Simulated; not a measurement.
**Nudged elastic band of Ga6HN6 (charge +1) (part 1 of 2)**

The run: nudged elastic band of Ga6HN6 (defect cell, 13 atoms in the cell, total charge +1). Method and program: DFT PBE, scalar-relativistic, plane waves, PAW, no spin polarisation.

The structure derives from a Materials Project entry. It belongs to a series of runs on one base structure; here: climbing-image band for the jump of H by 1.25 A.

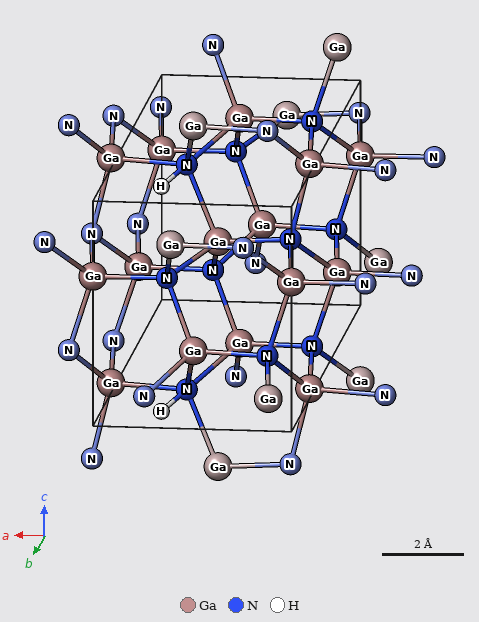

The structure as given in the input (ball-and-stick view of the cell of the calculation, seen at an oblique angle; neighbours outside the cell are drawn fainter). An atom can appear more than once, as a periodic image.

### Input file
```yaml
crystal:
  lattice:
    - [0.0, 0.0, -5.2431684262]
    - [4.827556226, 2.7871908866, 0.0]
    - [1.0e-10, -5.5743817732, 0.0]
  atoms:
    - { symbol: Ga, position: [0.4879939408, 0.6613487345, 0.6425479345] }
    - { symbol: Ga, position: [0.4970421514, 0.321797692, 4.42933e-05] }
    - { symbol: Ga, position: [0.4879565403, 1.0188245186, 0.3575357844] }
    - { symbol: Ga, position: [0.0008688608, 0.3343537365, 0.3347913074] }
    - { symbol: Ga, position: [0.0008614097, -0.0004340114, 0.6652287313] }
    - { symbol: Ga, position: [0.0273587657, 0.6599573054, -1.24452e-05] }
    - { symbol: "N", position: [0.1210791583, 0.6661669195, 0.6649916109] }
    - { symbol: "N", position: [0.1288495201, 0.3304333326, 5.6847e-06] }
    - { symbol: "N", position: [0.1210622295, 1.0011704216, 0.3350128279] }
    - { symbol: "N", position: [0.625934455, 0.3337673447, 0.3291026447] }
    - { symbol: "N", position: [0.6259309612, 0.004727811, 0.6709717925] }
    - { symbol: "N", position: [0.633799862, 0.6939678612, -5.6847e-06] }
    - { symbol: H, position: [0.7005882533, -0.1297897805, 0.0001248791] }
total_charge: 1
basis:
  ecutwfc: 420
  xc_grid: 2
kpoints:
  mp_grid: { grid: [3, 3, 3], shift: [0.0, 0.0, 0.0] }
hamiltonian:
  xc: pbe
scf:
  occupations: { method: gaussian, width: 0.02 }
output:
  forces: true
neb:
  images: 5
  f_tol: 0.05
  max_iterations: 70
  order_check: false
  final_atoms:
    - { symbol: Ga, position: [0.4879565403, 0.6424642156, 0.6612887342] }
    - { symbol: Ga, position: [0.4879939408, 0.3574520655, 0.0188008] }
    - { symbol: Ga, position: [0.4970421514, 0.9999557067, 0.3217533987] }
    - { symbol: Ga, position: [0.0008614097, 0.3347712687, 0.3343372573] }
    - { symbol: Ga, position: [0.0273587657, 1.24452e-05, 0.6599697506] }
    - { symbol: Ga, position: [0.0008688608, 0.6652086926, -0.0004375709] }
    - { symbol: "N", position: [0.1210622295, 0.6649871721, 0.6661575937] }
    - { symbol: "N", position: [0.1210791583, 0.3350083891, 0.0011753086] }
    - { symbol: "N", position: [0.1288495201, 0.9999943153, 0.3304276478] }
    - { symbol: "N", position: [0.6259309612, 0.3290282075, 0.3337560185] }
    - { symbol: "N", position: [0.633799862, 5.6847e-06, 0.6939735459] }
    - { symbol: "N", position: [0.625934455, 0.6708973553, 0.0046647001] }
    - { symbol: H, position: [0.7005882533, -0.0001248791, -0.1299146596] }
```

Hardware: 4 threads of Arm Neoverse V1, 24 GiB of memory available, shared host.

Launch command:
```bash
dft run input.yaml --threads 4 --pin off --max-ram 10240MiB --backend cpu --events-out ev --progress --plain --runs-dir out
```

### What the program printed
```
Warning: neb: disabling space-group detection — the band's intermediate images generally break the endpoint symmetry, so no spatial operation reduces the k-mesh or symmetrises the density, except that a semilocal band can use its path's symmetry ahead of convergence; time reversal is kept, so that k and −k are solved as one point where they differ and the mesh holds both, and exact exchange and, on two spinor components, a DFT+U term hold to it where the run has them: on two components no moment then forms, and a state that bears one, which a typed moment (crystal.atoms[].spin; refused beside efield: under a hybrid functional) reaches, can lie lower, under hf by electronvolts; crystal.symmetry.detect: false (a key that needs symmetry detection or time reversal refuses this as the deck is read) with time_reversal: false beside it drops time reversal too
Engine: dft, aarch64-unknown-linux-gnu
Pseudopotentials: kind: paw
Pseudopotential: Ga, paw, valence charge 13, recommended cutoff 420 eV (normal), Ga.paw
Pseudopotential: N, paw, valence charge 5, recommended cutoff 420 eV (normal), N.paw
Pseudopotential: H, paw, valence charge 1, recommended cutoff 420 eV (normal), H.paw
Functional definition: PBE
  parameter kappa = 0.804
  parameter beta = 0.06672455060314922
  exchange = pbe_x(kappa = kappa, mu = beta*pi^2/3)
  correlation = pbe_c(beta = beta)
parallel-image band execution: 4 concurrent image workers
NEB image 0
Crystal: 13 atoms, lattice volume = 141.097 Å³
Basis set: ecut = 420 eV, 2777 PW (Γ), exchange–correlation on 72×80×80 points (8 copies of the dense FFT grid, shifted against one another)
Bands: 67, of which v1, the nominal top of the filled ones, is band 54 counted from 1 (53 counted from 0)
Symmetry: 1 space group operations
k-points: 14 of 27 (time reversal used)
Non-local potential: Ga, projectors of the file, l = 0: 2, l = 1: 2, l = 2: 3, l = 3: 1
Non-local potential: N, projectors of the file, l = 0: 2, l = 1: 2, l = 2: 1
Non-local potential: H, projectors of the file, l = 0: 2, l = 1: 1
PAW form: soft (Blöchl's): semilocal exchange-correlation on the pseudo side does not see the compensation charge
PAW one-centre angular grid: Ga, 590 points (default); XC on 64 Gauss nodes
PAW one-centre angular grid: N, 110 points (default); XC on 64 Gauss nodes
PAW one-centre angular grid: H, 110 points (default); XC on 64 Gauss nodes
Initial density: superposition of atomic densities (neutral atoms scaled as one to the charged cell's electrons: chi_scale 0, normalization atom), corrected by the library's trained network
Initial wavefunctions: pseudopotential atomic-orbital guess
Functional: x = pbe(κ = 0.804, μ = 0.2195149727645171), c = pbe(β = 0.06672455060314922)
SCF iter   1: F=—  HF=-25033.472472 eV  |F-HF|=—  |Δ(HF+E_count)|=         —  Δρ=4.14e-2  dr2=1.34e0  ethr=1.77e-3  ⟨swp⟩=6.0  Hψ=3344  notcnv=0  defer=19
preconditioner: auto → Resta (q_TF=auto, 2.609 Å⁻¹)  ε∞=4.5  [insulator: Δε(μ)=1.780 eV  Ē_g=17.326 eV  σ=0.020 eV  W_gap=1.00  n_scr=46 (ndim 8)  ℏωp=32.5 eV  f_vac=0.006  D(μ)=0.00/eV (n_scr^D=0)  ε∞_Penn≈4.5]
SCF iter   2: F=—  HF=-25032.949323 eV  |F-HF|=—  |Δ(HF+E_count)|=   5.23e-1  Δρ=1.37e-2  dr2=2.07e-1  ethr=1.24e-3  ⟨swp⟩=2.0  Hψ=1858  notcnv=0  defer=88
SCF iter   3: F=—  HF=-25032.838612 eV  |F-HF|=—  |Δ(HF+E_count)|=   1.11e-1  Δρ=5.87e-3  dr2=5.07e-2  ethr=1.92e-4  ⟨swp⟩=2.0  Hψ=1648  notcnv=0  defer=88
SCF iter   4: F=—  HF=-25032.827599 eV  |F-HF|=—  |Δ(HF+E_count)|=   1.10e-2  Δρ=2.10e-3  dr2=4.40e-3  ethr=4.70e-5  ⟨swp⟩=2.0  Hψ=1657  notcnv=0  defer=88
SCF iter   5: F=—  HF=-25032.831262 eV  |F-HF|=—  |Δ(HF+E_count)|=   3.66e-3  Δρ=2.93e-4  dr2=1.54e-4  ethr=4.07e-6  ⟨swp⟩=2.0  Hψ=1700  notcnv=0  defer=88
SCF iter   6: F=—  HF=-25032.831339 eV  |F-HF|=—  |Δ(HF+E_count)|=   7.70e-5  Δρ=1.15e-4  dr2=2.14e-5  ethr=1.43e-7  ⟨swp⟩=2.0  Hψ=1600  notcnv=0  defer=88
SCF iter   7: F=—  HF=-25032.831350 eV  |F-HF|=—  |Δ(HF+E_count)|=   1.17e-5  Δρ=7.25e-5  dr2=4.77e-6  ethr=1.98e-8  ⟨swp⟩=2.0  Hψ=1685  notcnv=0  defer=88
SCF iter   8: F=—  HF=-25032.831346 eV  |F-HF|=—  |Δ(HF+E_count)|=   4.06e-6  Δρ=1.54e-5  dr2=3.58e-7  ethr=4.42e-9  ⟨swp⟩=2.0  Hψ=1599  notcnv=0  defer=88
SCF iter   9: F=-25032.831347 eV  HF=-25032.831347 eV  |F-HF|=1.49e-8  |Δ(HF+E_count)|=   2.53e-7  Δρ=4.22e-6  dr2=3.07e-8  ethr=9.26e-11  ⟨swp⟩=4.7  Hψ=3276  notcnv=0
SCF 1 converged in 9 iterations: F = -25032.831347 eV  dr2 = 3.07e-8
  greatest PAW one-centre occupation: 0.995 electrons in one spin orbital (limit 2), on the Ga atom at site 1 (counted from 0), in its partial waves of l = 2
NSCF: frozen V_eff on 14 k-points
NEB image 6
SCF iter   1: F=—  HF=-25033.472480 eV  |F-HF|=—  |Δ(HF+E_count)|=         —  Δρ=4.14e-2  dr2=1.34e0  ethr=1.77e-3  ⟨swp⟩=6.0  Hψ=3363  notcnv=0  defer=12
SCF iter   2: F=—  HF=-25032.949328 eV  |F-HF|=—  |Δ(HF+E_count)|=   5.23e-1  Δρ=1.37e-2  dr2=2.07e-1  ethr=1.24e-3  ⟨swp⟩=2.0  Hψ=1858  notcnv=0  defer=88
SCF iter   3: F=—  HF=-25032.838620 eV  |F-HF|=—  |Δ(HF+E_count)|=   1.11e-1  Δρ=5.87e-3  dr2=5.07e-2  ethr=1.92e-4  ⟨swp⟩=2.0  Hψ=1648  notcnv=0  defer=88
SCF iter   4: F=—  HF=-25032.827606 eV  |F-HF|=—  |Δ(HF+E_count)|=   1.10e-2  Δρ=2.10e-3  dr2=4.40e-3  ethr=4.70e-5  ⟨swp⟩=2.0  Hψ=1661  notcnv=0  defer=88
SCF iter   5: F=—  HF=-25032.831269 eV  |F-HF|=—  |Δ(HF+E_count)|=   3.66e-3  Δρ=2.94e-4  dr2=1.55e-4  ethr=4.07e-6  ⟨swp⟩=2.0  Hψ=1700  notcnv=0  defer=88
SCF iter   6: F=—  HF=-25032.831346 eV  |F-HF|=—  |Δ(HF+E_count)|=   7.64e-5  Δρ=1.14e-4  dr2=2.14e-5  ethr=1.44e-7  ⟨swp⟩=2.0  Hψ=1600  notcnv=0  defer=88
SCF iter   7: F=—  HF=-25032.831351 eV  |F-HF|=—  |Δ(HF+E_count)|=   4.97e-6  Δρ=7.32e-5  dr2=4.83e-6  ethr=1.99e-8  ⟨swp⟩=2.0  Hψ=1685  notcnv=0  defer=88
SCF iter   8: F=—  HF=-25032.831346 eV  |F-HF|=—  |Δ(HF+E_count)|=   4.28e-6  Δρ=1.56e-5  dr2=3.69e-7  ethr=4.47e-9  ⟨swp⟩=2.0  Hψ=1601  notcnv=0  defer=88
SCF iter   9: F=-25032.831347 eV  HF=-25032.831347 eV  |F-HF|=1.58e-8  |Δ(HF+E_count)|=   2.51e-7  Δρ=4.38e-6  dr2=3.31e-8  ethr=9.26e-11  ⟨swp⟩=4.7  Hψ=3261  notcnv=0
SCF 2 converged in 9 iterations: F = -25032.831347 eV  dr2 = 3.31e-8
[... from here on the iterations of each SCF are left out, up to the last one ...]
NSCF: frozen V_eff on 14 k-points
NEB end point (image 0): max|allowed force component| = 9.433e-3 eV/Å (the criterion of neb.relax_end_points is 1.000e-2)
NEB end point (image 6): max|allowed force component| = 9.434e-3 eV/Å (the criterion of neb.relax_end_points is 1.000e-2)
NEB image 1
preconditioner: auto → Resta (q_TF=auto, 2.609 Å⁻¹)  ε∞=4.6  [insulator: Δε(μ)=1.655 eV  Ē_g=17.236 eV  σ=0.020 eV  W_gap=1.00  n_scr=46 (ndim 8)  ℏωp=32.5 eV  f_vac=0.006  D(μ)=0.00/eV (n_scr^D=0)  ε∞_Penn≈4.6]
SCF 3 converged in 9 iterations: F = -25032.385241 eV  dr2 = 3.28e-8
NEB image 2
preconditioner: auto → Resta (q_TF=auto, 2.609 Å⁻¹)  ε∞=4.6  [insulator: Δε(μ)=1.514 eV  Ē_g=17.157 eV  σ=0.020 eV  W_gap=1.00  n_scr=46 (ndim 8)  ℏωp=32.5 eV  f_vac=0.006  D(μ)=0.00/eV (n_scr^D=0)  ε∞_Penn≈4.6]
SCF 4 converged in 9 iterations: F = -25031.713090 eV  dr2 = 3.68e-8
NEB image 3
preconditioner: auto → Resta (q_TF=auto, 2.609 Å⁻¹)  ε∞=4.6  [insulator: Δε(μ)=1.473 eV  Ē_g=17.135 eV  σ=0.020 eV  W_gap=1.00  n_scr=46 (ndim 8)  ℏωp=32.5 eV  f_vac=0.007  D(μ)=0.00/eV (n_scr^D=0)  ε∞_Penn≈4.6]
SCF 5 converged in 9 iterations: F = -25031.423898 eV  dr2 = 7.58e-8
NEB image 4
SCF 6 converged in 9 iterations: F = -25031.712348 eV  dr2 = 3.67e-8
NEB image 5
preconditioner: auto → Resta (q_TF=auto, 2.609 Å⁻¹)  ε∞=4.6  [insulator: Δε(μ)=1.655 eV  Ē_g=17.235 eV  σ=0.020 eV  W_gap=1.00  n_scr=46 (ndim 8)  ℏωp=32.5 eV  f_vac=0.006  D(μ)=0.00/eV (n_scr^D=0)  ε∞_Penn≈4.6]
SCF 7 converged in 9 iterations: F = -25032.384590 eV  dr2 = 3.31e-8
NEB iter   1: max|band force component| = 2.511e0 eV/Å  barrier→ = 1.4074 eV  barrier← = 1.4074 eV  Δτ_max = 0.2000 Å  (63 SCF iters)
NEB image 1
Initial density: handed on by an earlier stage of this run
Initial wavefunctions: those handed on with the density
preconditioner: auto → Resta (q_TF=auto, 2.609 Å⁻¹)  ε∞=4.9  [insulator: Δε(μ)=1.557 eV  Ē_g=16.444 eV  σ=0.020 eV  W_gap=1.00  n_scr=46 (ndim 8)  ℏωp=32.5 eV  f_vac=0.013  D(μ)=0.00/eV (n_scr^D=0)  ε∞_Penn≈4.9]
SCF 8 converged in 8 iterations: F = -25032.649589 eV  dr2 = 3.36e-8
NEB image 2
preconditioner: auto → Resta (q_TF=auto, 2.609 Å⁻¹)  ε∞=4.9  [insulator: Δε(μ)=1.434 eV  Ē_g=16.370 eV  σ=0.020 eV  W_gap=1.00  n_scr=46 (ndim 8)  ℏωp=32.5 eV  f_vac=0.013  D(μ)=0.00/eV (n_scr^D=0)  ε∞_Penn≈4.9]
SCF 9 converged in 8 iterations: F = -25032.120289 eV  dr2 = 6.89e-8
NEB image 3
preconditioner: auto → Resta (q_TF=auto, 2.609 Å⁻¹)  ε∞=5.0  [insulator: Δε(μ)=1.357 eV  Ē_g=16.325 eV  σ=0.020 eV  W_gap=1.00  n_scr=46 (ndim 8)  ℏωp=32.5 eV  f_vac=0.013  D(μ)=0.00/eV (n_scr^D=0)  ε∞_Penn≈5.0]
SCF 10 converged in 8 iterations: F = -25031.757497 eV  dr2 = 7.37e-8
NEB image 4
preconditioner: auto → Resta (q_TF=auto, 2.609 Å⁻¹)  ε∞=4.9  [insulator: Δε(μ)=1.433 eV  Ē_g=16.369 eV  σ=0.020 eV  W_gap=1.00  n_scr=46 (ndim 8)  ℏωp=32.5 eV  f_vac=0.013  D(μ)=0.00/eV (n_scr^D=0)  ε∞_Penn≈4.9]
SCF 11 converged in 8 iterations: F = -25032.118953 eV  dr2 = 6.90e-8
NEB image 5
SCF 12 converged in 8 iterations: F = -25032.649025 eV  dr2 = 3.36e-8
NEB iter   2: max|band force component| = 1.844e0 eV/Å  barrier→ = 1.0738 eV  barrier← = 1.0738 eV  Δτ_max = 0.2000 Å  (40 SCF iters)
[... from here on the SCF iterations and repeated set-up lines of each step are left out, up to the last step ...]
NEB image 1
SCF 13 converged in 9 iterations: F = -25032.452703 eV  dr2 = 2.61e-8
NEB image 2
SCF 14 converged in 9 iterations: F = -25032.234627 eV  dr2 = 5.48e-8
NEB image 3
SCF 15 converged in 8 iterations: F = -25031.764725 eV  dr2 = 7.84e-8
NEB image 4
SCF 16 converged in 9 iterations: F = -25032.233891 eV  dr2 = 5.15e-8
NEB image 5
SCF 17 converged in 9 iterations: F = -25032.451281 eV  dr2 = 2.62e-8
NEB iter   3: max|band force component| = 6.166e0 eV/Å  barrier→ = 1.0666 eV  barrier← = 1.0666 eV  Δτ_max = 0.0987 Å  (44 SCF iters)
NEB image 1
SCF 18 converged in 8 iterations: F = -25032.768344 eV  dr2 = 6.95e-8
NEB image 2
SCF 19 converged in 8 iterations: F = -25032.373926 eV  dr2 = 6.31e-8
NEB image 3
SCF 20 converged in 8 iterations: F = -25031.861054 eV  dr2 = 2.14e-8
NEB image 4
SCF 21 converged in 8 iterations: F = -25032.372445 eV  dr2 = 6.30e-8
NEB image 5
SCF 22 converged in 8 iterations: F = -25032.767921 eV  dr2 = 6.98e-8
NEB iter   4: max|band force component| = 9.683e-1 eV/Å  barrier→ = 0.9703 eV  barrier← = 0.9703 eV  Δτ_max = 0.0269 Å  (40 SCF iters)
NEB image 1
SCF 23 converged in 7 iterations: F = -25032.773961 eV  dr2 = 3.62e-8
NEB image 2
SCF 24 converged in 6 iterations: F = -25032.369211 eV  dr2 = 9.32e-8
NEB image 3
SCF 25 converged in 6 iterations: F = -25031.864537 eV  dr2 = 3.68e-8
NEB image 4
SCF 26 converged in 6 iterations: F = -25032.367142 eV  dr2 = 9.29e-8
NEB image 5
SCF 27 converged in 7 iterations: F = -25032.773418 eV  dr2 = 3.65e-8
NEB iter   5: max|band force component| = 3.406e-1 eV/Å  barrier→ = 0.9668 eV  barrier← = 0.9668 eV  CI = image 3  Δτ_max = 0.0117 Å  (32 SCF iters)
NEB image 1
SCF 28 converged in 6 iterations: F = -25032.776662 eV  dr2 = 5.62e-8
NEB image 2
SCF 29 converged in 6 iterations: F = -25032.377754 eV  dr2 = 9.28e-8
NEB image 3
SCF 30 converged in 6 iterations: F = -25031.865334 eV  dr2 = 6.18e-8
NEB image 4
SCF 31 converged in 6 iterations: F = -25032.376658 eV  dr2 = 9.27e-8
NEB image 5
SCF 32 converged in 6 iterations: F = -25032.776230 eV  dr2 = 5.64e-8
NEB iter   6: max|band force component| = 6.230e-2 eV/Å  barrier→ = 0.9660 eV  barrier← = 0.9660 eV  CI = image 3  Δτ_max = 0.0070 Å  (30 SCF iters)
NEB image 1
preconditioner: auto → Resta (q_TF=auto, 2.609 Å⁻¹)  ε∞=4.9  [insulator: Δε(μ)=1.607 eV  Ē_g=16.495 eV  σ=0.020 eV  W_gap=1.00  n_scr=46 (ndim 8)  ℏωp=32.5 eV  f_vac=0.013  D(μ)=0.00/eV (n_scr^D=0)  ε∞_Penn≈4.9]
SCF 33 converged in 5 iterations: F = -25032.776924 eV  dr2 = 9.06e-8
NEB image 2
preconditioner: auto → Resta (q_TF=auto, 2.609 Å⁻¹)  ε∞=4.9  [insulator: Δε(μ)=1.482 eV  Ē_g=16.447 eV  σ=0.020 eV  W_gap=1.00  n_scr=46 (ndim 8)  ℏωp=32.5 eV  f_vac=0.013  D(μ)=0.00/eV (n_scr^D=0)  ε∞_Penn≈4.9]
SCF 34 converged in 6 iterations: F = -25032.377900 eV  dr2 = 1.79e-8
NEB image 3
preconditioner: auto → Resta (q_TF=auto, 2.609 Å⁻¹)  ε∞=4.9  [insulator: Δε(μ)=1.383 eV  Ē_g=16.378 eV  σ=0.020 eV  W_gap=1.00  n_scr=46 (ndim 8)  ℏωp=32.5 eV  f_vac=0.013  D(μ)=0.00/eV (n_scr^D=0)  ε∞_Penn≈4.9]
SCF 35 converged in 6 iterations: F = -25031.865389 eV  dr2 = 1.23e-8
NEB image 4
SCF 36 converged in 6 iterations: F = -25032.376888 eV  dr2 = 1.82e-8
NEB image 5
iter 1 solved again at ethr=3.84e-7 eV; its pass at ethr=3.10e-3 eV (dr2=4.15e-4 eV) is discarded
SCF iter   1: F=—  HF=-25032.776578 eV  |F-HF|=—  |Δ(HF+E_count)|=         —  Δρ=8.09e-4  dr2=4.23e-4  ethr=3.84e-7  ⟨swp⟩=2.3  Hψ=2834  notcnv=0
preconditioner: auto → Resta (q_TF=auto, 2.609 Å⁻¹)  ε∞=4.9  [insulator: Δε(μ)=1.606 eV  Ē_g=16.495 eV  σ=0.020 eV  W_gap=1.00  n_scr=46 (ndim 8)  ℏωp=32.5 eV  f_vac=0.013  D(μ)=0.00/eV (n_scr^D=0)  ε∞_Penn≈4.9]
SCF iter   2: F=—  HF=-25032.776477 eV  |F-HF|=—  |Δ(HF+E_count)|=   1.00e-4  Δρ=3.82e-4  dr2=8.27e-5  ethr=3.84e-7  ⟨swp⟩=2.4  Hψ=1581  notcnv=0
SCF iter   3: F=—  HF=-25032.776490 eV  |F-HF|=—  |Δ(HF+E_count)|=   1.24e-5  Δρ=1.02e-4  dr2=1.04e-5  ethr=7.65e-8  ⟨swp⟩=2.0  Hψ=1608  notcnv=0
SCF iter   4: F=—  HF=-25032.776490 eV  |F-HF|=—  |Δ(HF+E_count)|=  6.62e-10  Δρ=2.41e-5  dr2=8.48e-7  ethr=9.59e-9  ⟨swp⟩=2.0  Hψ=1694  notcnv=0
SCF iter   5: F=—  HF=-25032.776490 eV  |F-HF|=—  |Δ(HF+E_count)|=   3.59e-7  Δρ=8.11e-6  dr2=9.05e-8  ethr=9.26e-11  ⟨swp⟩=3.1  Hψ=3799  notcnv=0
SCF iter   6: F=-25032.776490 eV  HF=-25032.776490 eV  |F-HF|=3.04e-9  |Δ(HF+E_count)|=   4.39e-8  Δρ=3.04e-6  dr2=1.29e-8  ethr=8.38e-11  ⟨swp⟩=4.0  Hψ=3249  notcnv=0
SCF 37 converged in 6 iterations: F = -25032.776490 eV  dr2 = 1.29e-8
NEB image 1
NSCF: frozen V_eff on 14 k-points
NEB image 2
NSCF: frozen V_eff on 14 k-points
NEB image 4
NSCF: frozen V_eff on 14 k-points
NEB image 5
NSCF: frozen V_eff on 14 k-points
NEB image 3
NSCF: frozen V_eff on 14 k-points
the band table was solved once a step of the walk had ended and its energy, with any forces and stress, was formed, with the checks that follow a solve (3580 applications of the Hamiltonian). They found nothing against the state; the energy, forces and stress were not computed again (output.eigenvalues in the input reference)
NEB iter   7: max|band force component| = 3.079e-2 eV/Å  barrier→ = 0.9660 eV  barrier← = 0.9660 eV  CI = image 3  Δτ_max = 0.0000 Å  (29 SCF iters)
```

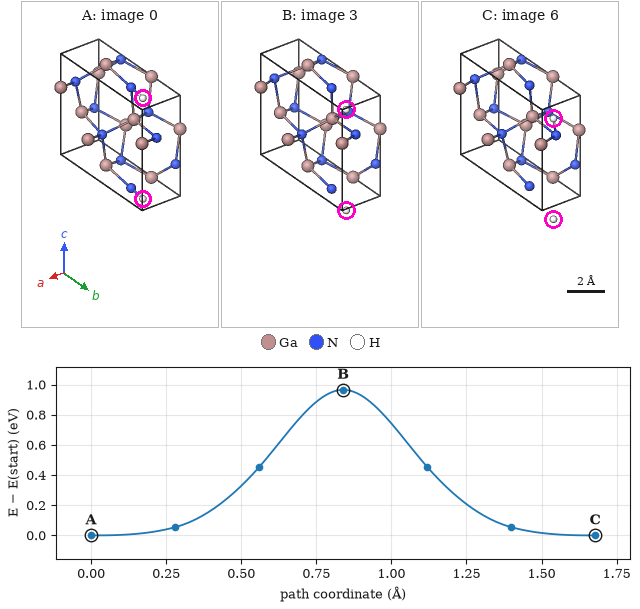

Images of the last band (counted from 0; ball-and-stick, simulation cell, seen slightly off an axis), with the moving atom and its periodic copies ringed, above the energy along the path; the line is a cubic interpolation that uses the forces. The highest image is number 3, 0.966 eV above the start and 0.966 eV above the end (the climbing image); start and end have the same energy. The path is 1.68 Å long, and H13 moves most (1.25 Å). The band converged in 7 iterations.
